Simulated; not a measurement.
## Single-point calculation, with input and output: C64N (part 1 of 2)

System: C64N (defect cell, 65 atoms in the cell).
Method: DFT PBE, scalar-relativistic, plane waves, PAW, spin-polarised.

The structure derives from an entry of the Crystallography Open Database.

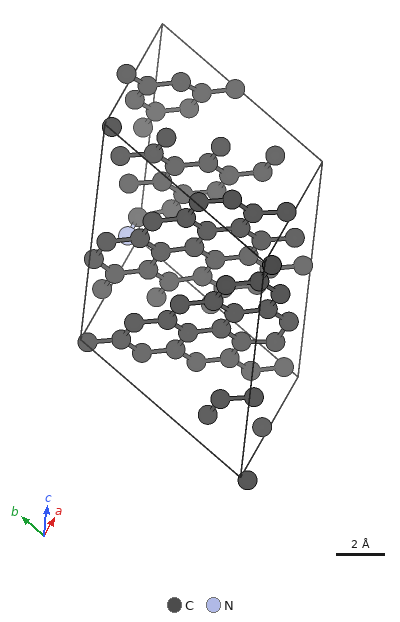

Fig. 1: The structure (ball-and-stick view of the cell of the calculation, seen at an oblique angle). An atom can appear more than once, as a periodic image. Near neighbours in the periodic cell (some may lie outside the picture): C has 3 C at 1.40 to 1.45 Å; C has 3 C at 1.45 to 1.53 Å and 1 N at 1.43 Å; N has 2 C at 1.43 Å.

Input
```yaml
crystal:
  lattice:
    - [0.0, -4.254, -6.696]
    - [-4.912, 4.254, -6.696]
    - [4.912, 4.254, -6.696]
  atoms:
    - { symbol: C, position: [0.6819564116, 0.7733734867, 0.0228990232] }
    - { symbol: C, position: [0.4271687854, 0.7711154028, 0.2711274067] }
    - { symbol: C, position: [0.188099211, 0.7763488783, 0.5259823385] }
    - { symbol: C, position: [0.9403530958, 0.7776438141, 0.7771697543] }
    - { symbol: C, position: [0.3925776872, 0.5558747785, 0.0554161735] }
    - { symbol: C, position: [0.1460673559, 0.5562123844, 0.307126753] }
    - { symbol: C, position: [0.8946562615, 0.5559495108, 0.5557995336] }
    - { symbol: C, position: [0.6428208683, 0.5555205761, 0.8050161613] }
    - { symbol: C, position: [0.188114636, 0.2764721937, 0.025901451] }
    - { symbol: C, position: [0.9408151213, 0.2777586974, 0.2772260673] }
    - { symbol: C, position: [0.6917933255, 0.2783111387, 0.5278586361] }
    - { symbol: C, position: [0.4395126993, 0.276988079, 0.7767198158] }
    - { symbol: C, position: [0.9020243223, 0.0604931514, 0.0528035215], spin: 0.01 }
    - { symbol: C, position: [0.625739434, 0.0534918524, 0.302965816] }
    - { symbol: C, position: [0.3975520528, 0.0576822011, 0.559406041] }
    - { symbol: C, position: [0.1460841608, 0.0576384849, 0.8057052025] }
    - { symbol: C, position: [0.145653463, 0.8065258067, 0.0560165782] }
    - { symbol: C, position: [0.9019770939, 0.8032789509, 0.3099593169], spin: 0.01 }
    - { symbol: C, position: [0.6439457533, 0.806860957, 0.5571299401] }
    - { symbol: C, position: [0.392587286, 0.8059285517, 0.8053571202] }
    - { symbol: C, position: [0.9403585052, 0.5276449207, 0.0272086103] }
    - { symbol: C, position: [0.6873842452, 0.5264798763, 0.2755359784] }
    - { symbol: C, position: [0.4395352764, 0.5272054673, 0.5265025345] }
    - { symbol: C, position: [0.1916522917, 0.5281213669, 0.7776708218] }
    - { symbol: C, position: [0.643942162, 0.3076285669, 0.0563615366] }
    - { symbol: C, position: [0.3975046619, 0.3099234904, 0.3071688171] }
    - { symbol: C, position: [0.1453546921, 0.3060429918, 0.555546856] }
    - { symbol: C, position: [0.8946824449, 0.3062817033, 0.8054845139] }
    - { symbol: C, position: [0.4271242714, 0.0215932863, 0.0206259961] }
    - { symbol: C, position: [0.1824488557, 0.0235001796, 0.2730632071] }
    - { symbol: C, position: [0.9407914938, 0.0276636762, 0.5272943683] }
    - { symbol: C, position: [0.6873718968, 0.0259799816, 0.775999693] }
    - { symbol: C, position: [0.3406617364, 0.9367543861, 0.1863027965] }
    - { symbol: C, position: [0.103932726, 0.9425780172, 0.4422906164] }
    - { symbol: C, position: [0.8570030312, 0.9441058992, 0.6939225896] }
    - { symbol: C, position: [0.5972666314, 0.939502996, 0.9387024463], spin: 0.01 }
    - { symbol: C, position: [0.0652957728, 0.7229852877, 0.2249399653] }
    - { symbol: C, position: [0.8130585971, 0.7226224431, 0.4730588653] }
    - { symbol: C, position: [0.5594333231, 0.7226410955, 0.722351437] }
    - { symbol: C, position: [0.3078667364, 0.7223812928, 0.9718631231] }
    - { symbol: C, position: [0.8570249507, 0.4444018604, 0.1936678794] }
    - { symbol: C, position: [0.6066567909, 0.4441352141, 0.4435088747] }
    - { symbol: C, position: [0.3580950843, 0.4446524901, 0.6941879988] }
    - { symbol: C, position: [0.1079602083, 0.4445771783, 0.9442161356] }
    - { symbol: C, position: [0.5613427346, 0.2296294236, 0.2223598739], spin: 0.01 }
    - { symbol: C, position: [0.3129918693, 0.2245952677, 0.4740871666] }
    - { symbol: C, position: [0.06149534, 0.2230699776, 0.7224880783] }
    - { symbol: C, position: [0.813100441, 0.2235377846, 0.97216964] }
    - { symbol: C, position: [0.8077129791, 0.9641193376, 0.2136234677] }
    - { symbol: C, position: [0.5614030488, 0.9728839187, 0.4791453787], spin: 0.01 }
    - { symbol: C, position: [0.3119187824, 0.9732350893, 0.7238304377] }
    - { symbol: C, position: [0.0653072964, 0.9754646766, 0.9724909075] }
    - { symbol: C, position: [0.5972797657, 0.6891672843, 0.1890550575], spin: 0.01 }
    - { symbol: C, position: [0.3515633837, 0.6915037944, 0.4408586669] }
    - { symbol: C, position: [0.1079442396, 0.6946629308, 0.6941044539] }
    - { symbol: C, position: [0.8545485449, 0.6932896582, 0.9428362475] }
    - { symbol: C, position: [0.3118901963, 0.4743555056, 0.2227216356] }
    - { symbol: C, position: [0.0614790307, 0.4729735774, 0.472570069] }
    - { symbol: C, position: [0.8097227758, 0.472572589, 0.7220867759] }
    - { symbol: C, position: [0.5594364341, 0.4728581493, 0.9721402622] }
    - { symbol: C, position: [0.1039547304, 0.1927611536, 0.1921550178] }
    - { symbol: C, position: [0.8579543339, 0.1946370908, 0.4441856834] }
    - { symbol: C, position: [0.6066547072, 0.1939695225, 0.6936534518] }
    - { symbol: C, position: [0.3515215747, 0.1913431908, 0.941014453] }
    - { symbol: "N", position: [0.6283471132, 0.9625815707, 0.2119588138], spin: 0.24 }
magnetization:
  spin_polarized: true
basis:
  ecutwfc: 420
  fft_grid_basis: typed
kpoints:
  mp_grid: { grid: [2, 2, 2] }
hamiltonian:
  xc: pbe
  pseudopotentials: { kind: paw }
scf:
  occupations: { method: gaussian, width: 0.05 }
  n_extra_bands: 23
output:
  forces: true
  stress: false
  eigenvalues: true
  bader: false
  write_density: false
  volumetric_format: npy
  populations: true
  band_densities:
    - { e_range: [-0.25, 0.25] }
    - { e_range: [-1.2, 0.0] }
    - { e_range: [0.0, 1.2] }
  dos:
    e_range: [-30, 8]
    de: 0.02
    method: { smearing: { sigma: 0.03, scheme: gaussian } }
    projected: { site_lists: { C: [C], "N": ["N"] } }
checkpoint:
  read: start.run
  write: ck
  compress: false
  write_wavefunctions: false
  write_every: 100000
```

Launched with:
```bash
dft run input.yaml --threads 4 --pin off --max-ram 10240MiB --backend cpu --events-out ev --progress --plain --runs-dir out
```

What the program printed
```
Warning: the band count 154 (scf.n_extra_bands) hosts the net moment |M| = 0.3000 μB (N_el = 261) but caps the reachable moment at 2·n_bands − N_el = 47.0000 μB, below the 196 bands that the automatic rule leaves for it — a moment growing past the seed, or the majority channel's smearing tail, pins there with fewer empty majority states than that count leaves; raise or omit scf.n_extra_bands unless the cap is intended
Warning: checkpoint.read: spin seed differs: saved 31899325bac8…, current 76b58bffc59c…; the loaded state replaces the seed-built initial guess (but the starting_ns of a DFT+U solve that opens without the state's occupation matrices), so the run may converge into the producing seed's basin, or, where the symmetry group that follows from this deck's starting moments and starting_ns does not hold the saved magnetisation, lose that magnetisation at its first build. Where atoms have moved since the state was saved, this difference can also decide whether moments are moved with them. A self-consistent run of this deck without the state starts from its starting moments and, under a DFT+U term, its starting_ns
scf.n_extra_bands = 23 over 131 filled bands (N_el = 261.0): the run solves 154 bands
Engine: dft, aarch64-unknown-linux-gnu
Pseudopotentials: kind: paw
Pseudopotential: C, paw, valence charge 4, recommended cutoff 420 eV (normal), C.paw
Pseudopotential: N, paw, valence charge 5, recommended cutoff 420 eV (normal), N.paw
Functional definition: PBE
  parameter kappa = 0.804
  parameter beta = 0.06672455060314922
  exchange = pbe_x(kappa = kappa, mu = beta*pi^2/3)
  correlation = pbe_c(beta = beta)
Crystal: 65 atoms, lattice volume = 559.669 Å³
Basis set: ecut = 420 eV, 10989 PW (Γ), exchange–correlation on 108×128×128 points (8 copies of the dense FFT grid, shifted against one another)
Bands: 154, of which v1, the nominal top of the filled ones, is band 131 counted from 1 (130 counted from 0)
Symmetry: 1 space group operations
Space group: P1 (ITA 1), of the structure as read, at distance tolerance 8.2e-5 Å
Magnetic group: BNS 1.1 (UNI 1), of the structure as read, at distance tolerance 8.2e-5 Å
k-points: 8
Non-local potential: C, projectors of the file, l = 0: 2, l = 1: 2, l = 2: 1
Non-local potential: N, projectors of the file, l = 0: 2, l = 1: 2, l = 2: 1
PAW form: soft (Blöchl's): semilocal exchange-correlation on the pseudo side does not see the compensation charge
PAW one-centre angular grid: C, 110 points (default); XC on 64 Gauss nodes
PAW one-centre angular grid: N, 110 points (default); XC on 64 Gauss nodes
Initial density: read from a saved state, or passed on in memory by an earlier SCF of this step, an earlier step, the calling program or the single point that the run made first
Stability of the state it starts from, as read at its close in the collinear treatment: not read negative (Ritz values of 1 − χ₀K, real part plus size of imaginary part, from 0.48 to 0.51, by its mixing steps under no symmetry); its run was given moments
Starting moments: Σ|m| = 0.3 μB on 7 of 65 sites; this step starts from the density that it was given
Initial wavefunctions: pseudopotential atomic-orbital guess
Functional: x = pbe(κ = 0.804, μ = 0.2195149727645171), c = pbe(β = 0.06672455060314922)
iter 1 solved again at ethr=7.03e-8 eV; its pass at ethr=3.10e-3 eV (dr2=1.84e-4 eV) is discarded
SCF iter   1: F=—  HF=-16437.913380 eV  |F-HF|=—  |Δ(HF+E_count)|=         —  Δρ=3.32e-7 (↑3.05e-7 ↓3.32e-7)  dr2=3.19e-9  dr2_m=5.21e-11  M=0.654 μB ∫|m|=0.719 μB  β_m=0.30  ethr=7.03e-8  ⟨swp⟩=7.4  Hψ=22472  notcnv=0  defer=4
eigensolver tolerance schedule: the retry pair's looser diagonalisation over-reported the residual by 57546.40 of it (diagonalisation noise at an unbounded share of the residual, at the tolerance the schedule requests for it); recorded, not acted on — ethr = c·dr2/N_el stays at c = 1.0e-1
preconditioner: auto → Kerker (q_TF=auto, 2.403 Å⁻¹)  [metal: Δε(μ)=0.038 eV  Ē_g=12.368 eV  σ=0.050 eV  W_gap=0.38  n_scr=132 (ndim 8)  ℏωp=25.4 eV  f_vac=0.015  D(μ)=8.02/eV (n_scr^D=46)]
spin=Collinear: Kerker preconditioning applied to the charge; magnetization (m = ρ↑ − ρ↓) channel mixes plain (no charge-response kernel on spin).
SCF iter   2: F=—  HF=-16437.912746 eV  |F-HF|=—  |Δ(HF+E_count)|=   6.34e-4  Δρ=2.05e-7 (↑1.60e-7 ↓2.05e-7)  dr2=1.82e-9  dr2_m=4.96e-11  M=0.654 μB ∫|m|=0.719 μB  β_m=0.35  ethr=1.22e-12  ⟨swp⟩=14.1  Hψ=11094  notcnv=0
SCF iter   3: F=-16437.912746 eV  HF=-16437.912746 eV  |F-HF|=8.22e-10  |Δ(HF+E_count)|=  3.64e-12  Δρ=1.40e-7 (↑1.29e-7 ↓1.40e-7)  dr2=1.37e-9  dr2_m=2.24e-11  M=0.654 μB ∫|m|=0.719 μB  ethr=1.00e-12  ⟨swp⟩=1.0  Hψ=5124  notcnv=0
SCF 1 converged in 3 iterations: F = -16437.912746 eV  dr2 = 1.37e-9
  greatest PAW one-centre occupation: 0.840 electrons in one spin orbital (limit 2), on the N atom at site 64 (counted from 0), in its partial waves of l = 0
SCF converged after 3 iterations
Magnetization: 0.6539 μB (130.8269 up, 130.1731 down)
Absolute magnetization: 0.7197 μB (∫|ρ↑−ρ↓|, with the PAW one-centre terms)
Spin contamination: 0.0183 ħ² per cell (⟨S²⟩ above its minimum at these occupations)
Per-site moments (μB) at R_I (Å): [(-0.00036737665831424723, 0.5848926748697729), (0.003565898394990109, 0.5843145620511553), (-1.2362355437423427e-5, 0.5847707785284944), (-0.00026348794011300233, 0.5843171500832715), (0.0008261775583843446, 0.5828556724916586), (0.0005122766446488273, 0.58203858802639), (-0.00011033459685374829, 0.5829268392769734), (0.0010495246711819492, 0.5839596190886176), (-1.7188381732517357e-5, 0.58472336975596), (-0.00012422480736864973, 0.5850185794379813), (-0.00045791573902315114, 0.5851787471358548), (-8.247822354864785e-5, 0.5847455809511674), (0.007759530671040259, 0.5767684654202325), (-0.002158717922746056, 0.5917260901879835), (0.002131821942582027, 0.577245809600575), (0.000510985359748912, 0.5820664794065715), (0.0017917482205479398, 0.5802163257080756), (0.007783985844562402, 0.57678047414428), (0.0009322661236582928, 0.5781600619703874), (0.0008230347476160462, 0.5828491216441032), (-0.000262441881143297, 0.5842916181355212), (-0.0010359861918454866, 0.584407182533652), (-8.125374560891585e-5, 0.5846727767839419), (0.0009536289071311387, 0.5850340097564365), (0.0009548378059181362, 0.5781516804507856), (0.0021351465032747804, 0.5773006480645538), (-0.00042523329391852977, 0.580178487515803), (-0.00011297465929741119, 0.5829488513235189), (0.003555950674000454, 0.5843651494278347), (-0.00039453049766646596, 0.5836230574972942), (-0.0001250152147005608, 0.5850596780287849), (-0.0010340519657055158, 0.5844413861061686), (0.0004638901823013437, 0.5836230574972942), (0.00039433251415027455, 0.5848275470298602), (0.0016852018332026983, 0.5843171500832715), (0.005202987853035231, 0.5844413861061686), (0.002313850111325425, 0.57678047414428), (0.002094066869706969, 0.5785124971965637), (0.0004454868462506534, 0.583006717250826), (0.0005745584135991401, 0.5802163257080756), (0.0016909236213349837, 0.5842916181355212), (0.0020834485052944086, 0.5846727767839419), (0.00014157703221635414, 0.5850340097564365), (0.0013225761396359445, 0.58472336975596), (0.00893653774973221, 0.5773006480645538), (0.0030066579349686436, 0.580178487515803), (0.001821492021506466, 0.5827039307557212), (0.002095895261301223, 0.5783570517133441), (-0.001718633023750137, 0.5914810319848262), (0.00894192011825132, 0.577245809600575), (0.0011485352082401925, 0.5822194003131971), (0.0023266164133832635, 0.5767684654202325), (0.005211477530753226, 0.584407182533652), (0.0010532259769523219, 0.5843145620511553), (0.001324171666984061, 0.5847707785284944), (8.222116758652708e-5, 0.5848926748697729), (0.0011514927396641245, 0.582221085382375), (0.0018072954347469828, 0.5827537954496541), (0.0022296225575375115, 0.5839596190886176), (0.00043533204114182543, 0.5830227624605211), (0.0003922050132322513, 0.5849027612641065), (0.002439634979987627, 0.5850933604702427), (0.002081213542892868, 0.5847455809511674), (0.0010559211186310946, 0.5843651494278347), (0.23889773245036441, 0.5914810319848262)]
Free energy (F): -16437.912746 eV
Harris-Foulkes:  -16437.912746 eV  (|F-HF|=8.22e-10)
Internal energy: -16437.902715 eV  (E = F + TS)
E sigma→0 (E₀):  -16437.907731 eV
Entropy (-TS):   -0.010031 eV (-0.154 meV/atom)
Fermi energy:    7.129853 eV
--- Per-component energies (eV) ---
  E_band       = -504.404500
  E_kinetic    = 5980.310468
  E_local      = -10001.039662  (includes V_loc(G=0)·N_el)
  E_nonlocal   = 1800.890295
  E_hartree    = 3032.016355
  E_xc         = -3140.712829
  E_vxc        = -3891.458334  (∫ρ·V_xc dr)
  E_paw        = -6487.350946  (= ΣΔE_a)
  E_vpaw       = -457.140104  (= ΣTr[D̂ρ^β])
  E_aug_tail   = 0.000582  (compensation charges beyond the density's cutoff)
  E_ewald      = -7622.016979
  E_smearing   = -0.010031  (= −TS)
  E_closure    = -0.000000  (closes the sum)
  Σ components = -16437.912746   (vs F -16437.912746, Δ=0.00e0)
```

Cost: the run behind this (65 atoms in its input, 3 SCF iterations) needed 53 s (wall time) on 4 threads of Arm Neoverse V1, with a peak memory of 2.9 GiB. The machine was shared, so the time is rough. The program was a development build.
